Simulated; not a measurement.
System: W$_{2}$N$_{3}$.

Input file:

```
crystal:
  lattice:
    - [2.5105779481, -4.3208251425, -0.0967706819]
    - [2.5105779481, 4.3208453075, 0.0976669033]
    - [-1.6897714534, 0.1145827127, 5.0925650072]
  atoms:
    - { symbol: W, position: [0.0060752736, 0.6691906631, 0.0085857413] }
    - { symbol: W, position: [0.3228512494, 0.3228512494, 0.9840625862] }
    - { symbol: W, position: [0.6691906631, 0.0060752736, 0.0085857413] }
    - { symbol: W, position: [0.5085396864, 0.5085396864, 0.5228739685] }
    - { symbol: "N", position: [0.9071077909, 0.9071077909, 0.7501969701] }
    - { symbol: "N", position: [0.2541682613, 0.5884019814, 0.7477420176] }
    - { symbol: "N", position: [0.5884019814, 0.2541682613, 0.7477420176] }
    - { symbol: "N", position: [0.4193325446, 0.7351809865, 0.250002659] }
    - { symbol: "N", position: [0.0964885627, 0.0964885627, 0.2522056193] }
    - { symbol: "N", position: [0.7351809865, 0.4193325446, 0.250002659] }
basis:
  ecutwfc: 420
kpoints:
  mp_grid: { grid: [10, 10, 8] }
hamiltonian:
  xc: pbe
scf:
  occupations: { method: gaussian, width: 0.15 }
output:
  forces: true
  stress: true
  eigenvalues: true
  write_density: true
  write_potential: true
  elf: true
  volumetric_format: npy
```

Run with:

```sh
dft run input.yaml --threads 2 --pin off --max-ram 5120MiB --backend cpu --events-out ev --progress --plain --runs-dir out
```

Below, planes, directions and counts refer to the conventional cell (a = 5.00 Å, b = 5.00 Å, c = 5.37 Å, α = 96.96°, β = 101.24°, γ = 119.70°).

Space group P1; a structure from a database of computed crystals, not necessarily the ambient phase; changed on purpose from its base cell (strain +0.0450 x Voigt [0, 0, 0, 1, 0, 0], atoms carried along); not relaxed (largest force 0.5 eV/Å).

All numbers below come from DFT PBE, scalar-relativistic, plane waves, PAW.

Question: What will maps of the valence pseudo-density and electron localisation function show?

Answer: W–N (1.98 Å): the density is about 0.99 e/Å³ at the midpoint; the ELF peaks at about 0.80 in the valence shell of N, 0.6 Å from its nucleus, and drops to about 0.25 between the two atoms.
W–N (2.04 Å): ρ is about 0.91 e/Å³ halfway; the ELF peaks at about 0.80 in the valence shell of N, 0.6 Å from its nucleus, and is about 0.30 at the midpoint.
W–N (2.09 Å): ρ is about 0.78 e/Å³ halfway; the ELF peaks at about 0.85 in the valence shell of N, 0.6 Å from its nucleus, and is about 0.25 at the midpoint.
W–N (2.12 Å): ρ at the midpoint is about 0.75 e/Å³; the ELF peaks at about 0.80 in the valence shell of N, 0.7 Å from its nucleus, and is about 0.30 at the midpoint.

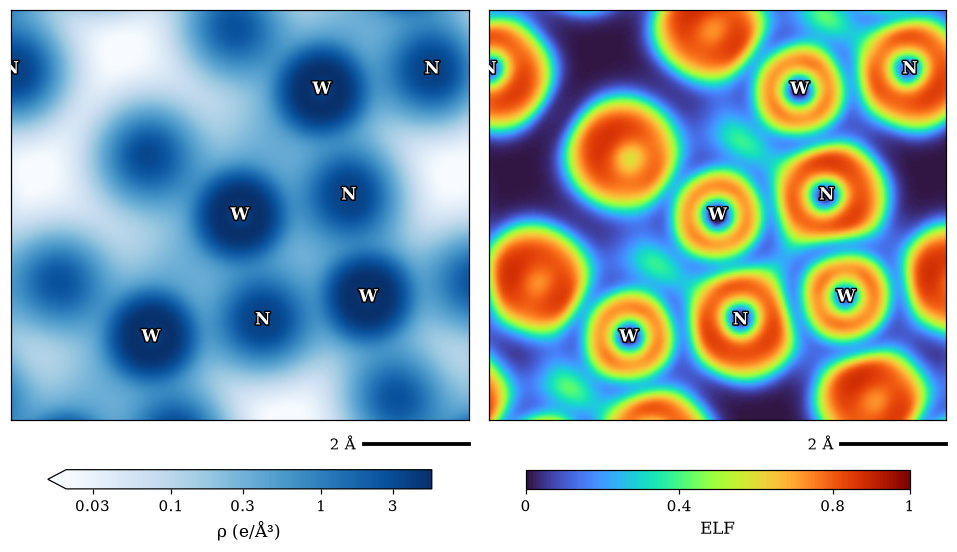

Computed valence pseudo-density and electron localisation function on the (111) plane of the conventional cell, in this order. Atoms just off the plane (N, 0.4 Å away) can leave unmarked features too.

The density is the valence pseudo-density of a PAW calculation; it isn't the true density close to the nuclei.

Time and hardware: the PBE single point behind this (10 atoms in its input) took 3.2 min on 2 threads of Arm Neoverse V1, with a peak memory of 1.6 GiB. The host was shared, so the time is rough. The program was a development build.
